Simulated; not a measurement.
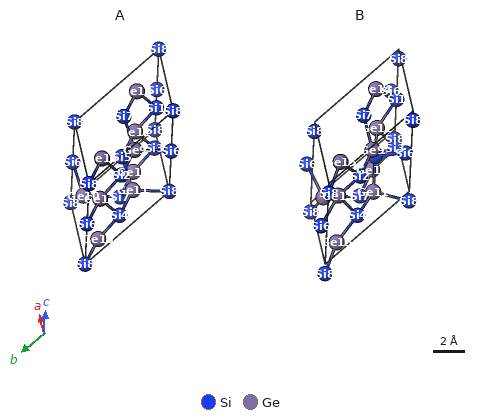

Two geometries of a defect cell of composition Si8Ge7, drawn at one scale. One is the start of a relaxation, the other its converged end. A ball-and-stick model of the cell of the calculation (origin shifted), seen from a free direction.

Method: DFT PBE, scalar-relativistic, plane waves, PAW. Set-up: plane-wave cutoff 420 eV; k-point mesh 4 × 4 × 4; occupations gaussian; smearing width 0.05 eV; no spin polarisation; atoms relaxed in a fixed cell; force threshold 0.02 eV/Å; at most 50 steps.

Question: Which geometry has the lower energy?

Answer: Structure B is the relaxed one. Case: Ge vacancy, atoms relaxed. Over 14 geometry steps the energy falls by 0.538 eV per cell of the calculation. Largest force component: 0.37 eV/Å at the start, 0.0044 eV/Å at the end. The largest moves, 0.88 Å, are those of Si5 and Si6. Si5 goes along [−2 −3 −1]. Largest moves by element: Si 0.88 Å, Ge 0.31 Å. The cell stays as it was. Among the contacts that change: Si5–Si6 3.943 → 2.415 Å, Si1–Si8 3.972 → 2.766 Å, Si8–Ge15 2.437 → 2.659 Å, Si1–Ge12 2.419 → 2.514 Å. Bond angles that change, for instance: Si5–Ge9–Si6 109.2° → 60.1°, Si4–Ge13–Si6 109.8° → 92.7°, Ge12–Si1–Ge13 109.2° → 92.7°.

Limits of the set-up: the periodic images lie only 7.6 Å apart, so the values are limited by the cell's size.

The PBE relaxation behind this (15 atoms in its input) took 3.9 min on 4 threads of Arm Neoverse V2, with a peak memory of 1.2 GiB. Command: `dft run input.yaml --threads 4 --pin off --max-ram 9216MiB --backend cpu --events-out ev --progress --plain --runs-dir out`. The host was shared, and the program was a development build.
